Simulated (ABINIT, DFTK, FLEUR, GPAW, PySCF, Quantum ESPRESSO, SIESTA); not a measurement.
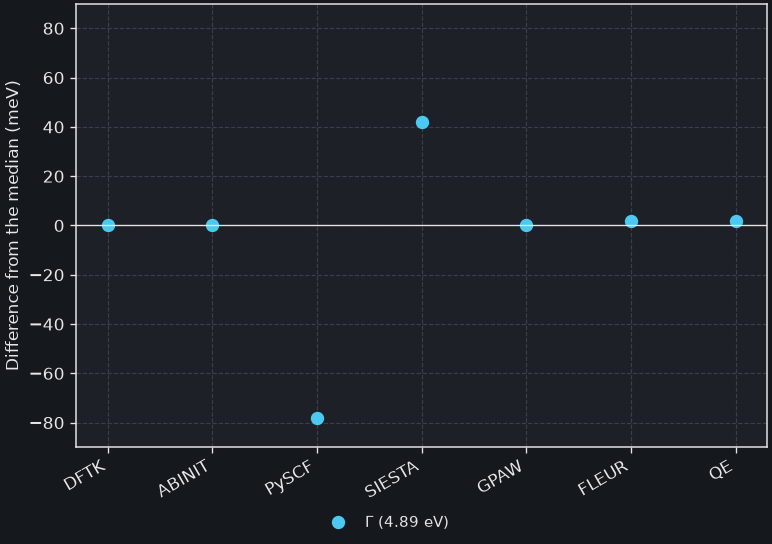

Lowest conduction level at Γ, counted from the valence-band top at Γ, for rocksalt RbCl, space group Fm-3m (No. 225), 2 atoms in the primitive cell; cubic a = 6.548 Å. Seven programs ran PBEsol (no spin polarisation, no spin-orbit coupling) on the same cell and 7×7×7 k mesh. The plot shows each result less the median of the plane-wave and all-electron runs, which the legend gives.

**What spread should one expect between these programs?**

The plane-wave and all-electron programs (GPAW, DFTK, Quantum ESPRESSO, FLEUR and ABINIT) agree within 3 meV at this point. SIESTA departs by +42 meV (at Γ) and PySCF departs by −78 meV (at Γ).

| program | kind | valence electrons | Γ (eV) |
| --- | --- | --- | --- |
| DFTK | plane waves | 16 | 4.890 |
| ABINIT | plane waves | 16 | 4.890 |
| PySCF | local basis | 16 | 4.812 |
| SIESTA | local basis | 16 | 4.932 |
| GPAW | plane waves | 16 | 4.890 |
| FLEUR | all-electron | – | 4.892 |
| Quantum ESPRESSO | plane waves | 16 | 4.892 |

Settings. dojo.nc.sr.pbesol.v0_4_1.standard.upf (PBEsol), 898 eV cutoff, Fermi-Dirac smearing of 0.05 eV (DFTK 0.8.2). PseudoDojo NC SR PBEsol v0.4.1 standard, 789 eV cutoff, Fermi-Dirac smearing of 0.05 eV (ABINIT 10.8.3 (patched build)). DZVP-MOLOPT-SR/GTH-PBE (potentials made for PBE), 7×7×7 k mesh in the self-consistent step, Fermi-Dirac smearing of 0.05 eV (PySCF 2.14.0). PseudoDojo 0.4 standard (PBEsol files), Fermi-Dirac smearing of 0.05 eV (SIESTA 5.4.2). PAW data sets generated in the run's folder for this functional, 600 eV cutoff, Fermi-Dirac smearing of 0.05 eV (GPAW 26.7.0). all-electron, Fermi-Dirac smearing of 0.05 eV (FLEUR MaX-R8.1 (later development tree)). GBRV 1.5 PBEsol, 612 eV cutoff, Fermi-Dirac smearing of 0.05 eV (Quantum ESPRESSO).

LDA, GGA and most meta-GGA functionals understate gaps. SIESTA and PySCF: the basis of atomic orbitals isn't converged, which shifts gaps and empty levels. PySCF: the potentials were made for another functional.

Wall-clock times with 2 atoms in the input: PBEsol single point in Quantum ESPRESSO, 15 s on 2 MPI ranks. The times give a sense of scale. The hosts were shared with other jobs, which can slow a run. The version of Quantum ESPRESSO was 7.5.
